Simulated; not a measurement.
The coordinates of a crystal:

```cif
data_structure
_symmetry_space_group_name_H-M 'P -6 m 2'
_symmetry_Int_Tables_number 187
_cell_length_a 2.5305
_cell_length_b 2.5305
_cell_length_c 21.1299
_cell_angle_alpha 90.000
_cell_angle_beta 90.000
_cell_angle_gamma 120.000
_cell_volume 117.18
loop_
_atom_site_label
_atom_site_type_symbol
_atom_site_symmetry_multiplicity
_atom_site_Wyckoff_symbol
_atom_site_fract_x
_atom_site_fract_y
_atom_site_fract_z
_atom_site_occupancy
Cu1 Cu 2 h 0.33333 0.66667 0.40372 1
Cu2 Cu 1 f 0.66667 0.33333 0.50000 1
```

> Characterise the structure given above.

The element is copper. The cell holds three atoms. Cu takes two kinds of site: 2h with nine Cu at 2.50 to 2.53 Å; 1f with twelve Cu in an anticuboctahedral arrangement at 2.50 to 2.53 Å. The contacts within bonding distance build Cu layers parallel to (001).

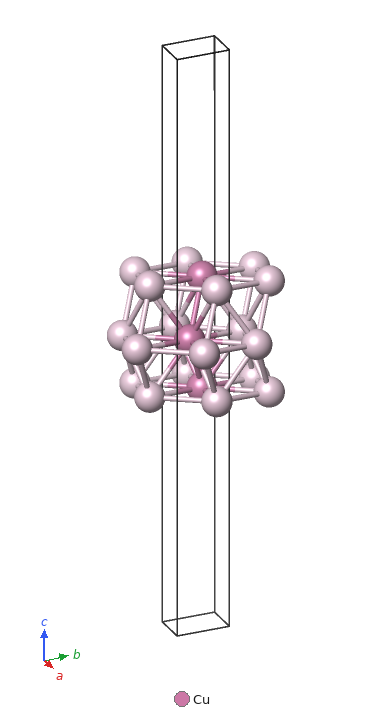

A ball-and-stick picture of a crystal structure, seen slightly off an axis. The parallelepiped is the simulation cell. Periodic images bonded to atoms of the box are shown as well, in fainter colours.

The cell started as a structure based on an entry of the Materials Project, from which, or from its relaxed cell, a slab was cut. The atoms were relaxed in a fixed cell with the program, DFT r2SCAN, scalar-relativistic, plane waves, PAW, but for one held in place.
